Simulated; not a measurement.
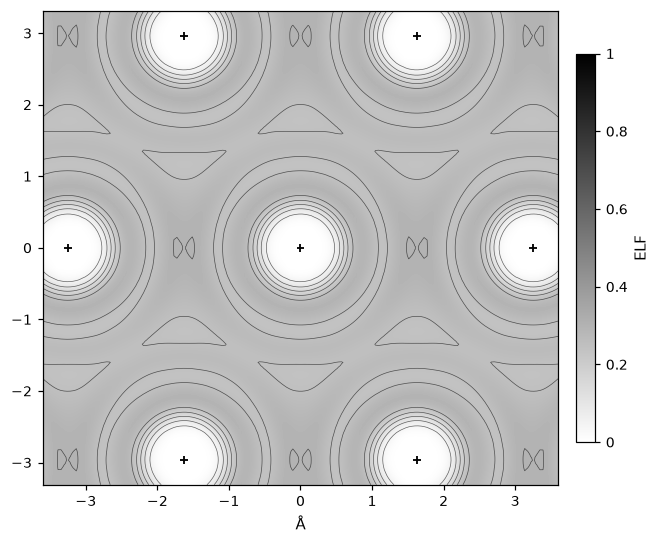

The electron localisation function on a plane through atoms (crosses mark nuclei in the plane).

The calculation used DFT PBE, scalar-relativistic, plane waves, PAW.

Candidates:
A. Li₂Se, a = 4.25 Å, b = 4.25 Å, c = 6.10 Å, α = 90.00°, β = 90.00°, γ = 90.00°. Space group I4/mmm; changed on purpose from its base cell (strain +0.0150 x Voigt [0, 0, 1, 0, 0, 0], atoms carried along).
B. In, a = 3.25 Å, b = 3.25 Å, c = 4.95 Å, α = 90.00°, β = 90.00°, γ = 90.00°. Space group I4/mmm; computed pressure about 2 GPa in this cell; computed without spin polarisation.
C. MgSe, a = 4.45 Å, b = 4.45 Å, c = 4.09 Å, α = 90.00°, β = 90.00°, γ = 90.00°. Space group I4/mmm; computed pressure about 36 GPa in this cell.

Which candidate gave the map?

Candidate B: In on the (011) plane of the conventional cell, which holds In. In–In (3.25 Å): the ELF is about 0.30 at the midpoint; no shared electron pair shows on this line. In–In (3.38 Å): the ELF is about 0.25 at the midpoint; no localised pair shows between them.

Timing: 3 timed runs behind this (PBE single point) needed 3.6 to 11 s of wall time each, on one thread of Arm Neoverse V1 or Arm Neoverse V2. Launch command: `dft run input.yaml --threads 1 --pin off --max-ram 2560MiB --backend cpu --events-out ev --progress --plain --runs-dir out`. The hosts were shared with other jobs. The program was a development build.
